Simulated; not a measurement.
```
Mo
1.0
     5.47404    0.00000    0.00000
    -1.82468    5.16098    0.00000
     0.00000    0.00000   20.46954
Mo
12
Direct
  0.25000 0.25000 0.39082
  0.25000 0.75000 0.39082
  0.75000 0.25000 0.39082
  0.75000 0.75000 0.39082
  0.50000 0.50000 0.49548
  0.50000 0.00000 0.49548
  0.00000 0.50000 0.49548
  0.00000 0.00000 0.49548
  0.75000 0.75000 0.60013
  0.75000 0.25000 0.60013
  0.25000 0.75000 0.60013
  0.25000 0.25000 0.60013
```

Computed without spin polarisation.

Method: DFT PBE, scalar-relativistic, plane waves, PAW.

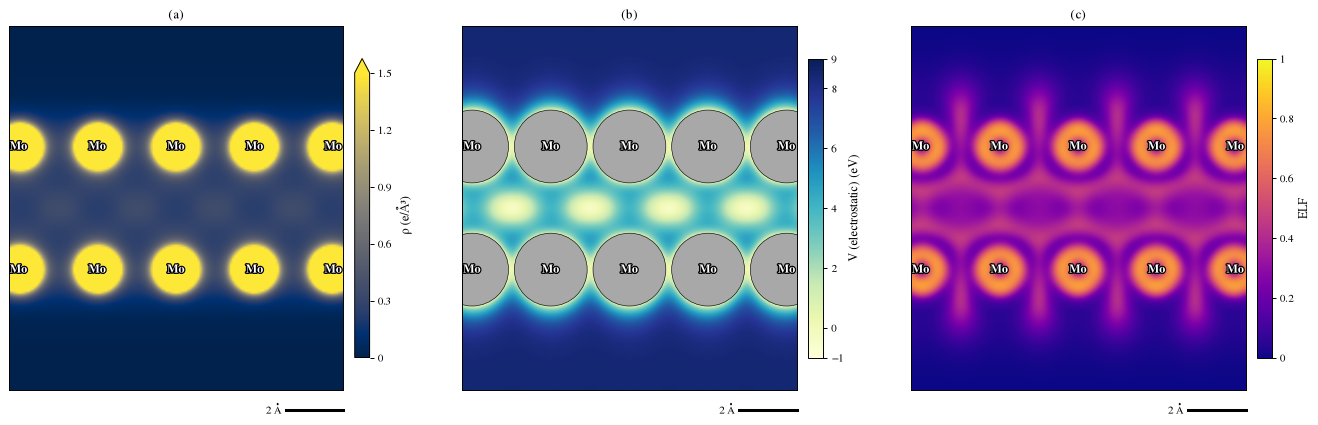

Mo (slab). (a) valence charge density (pseudo); (b) electrostatic potential energy of an electron; (c) ELF on the (010) plane of the calculation cell, a cut from vacuum to vacuum. Grey discs cover the atomic cores in the potential map.

Core electrons are frozen (PAW), and the valence fields are smoothed inside the atomic spheres.

### Read the bonding off the picture.

- Atoms in the plane: Mo.
- Mo–Mo (2.74 Å): ρ at the midpoint is about 0.38 e/Å³; the ELF is about 0.30 at the midpoint.
- The density dies away to nearly zero in the vacuum.
- The features right at Mo lie inside the PAW spheres, where the map follows smoothed inner orbitals and isn't to be read closely.
- Outside the cores the potential energy rises away from the atoms and is highest in the vacuum; its zero is arbitrary.

Run time: a run of the PBE relaxation behind this (12 atoms in its input) took 43 s on 4 threads of Arm Neoverse V1, with a peak memory of 1.4 GiB. Command: `dft run input.yaml --threads 4 --pin off --max-ram 12288MiB --backend cpu --events-out ev --progress --plain --runs-dir out`. The host was shared with other jobs. The program was a development build.
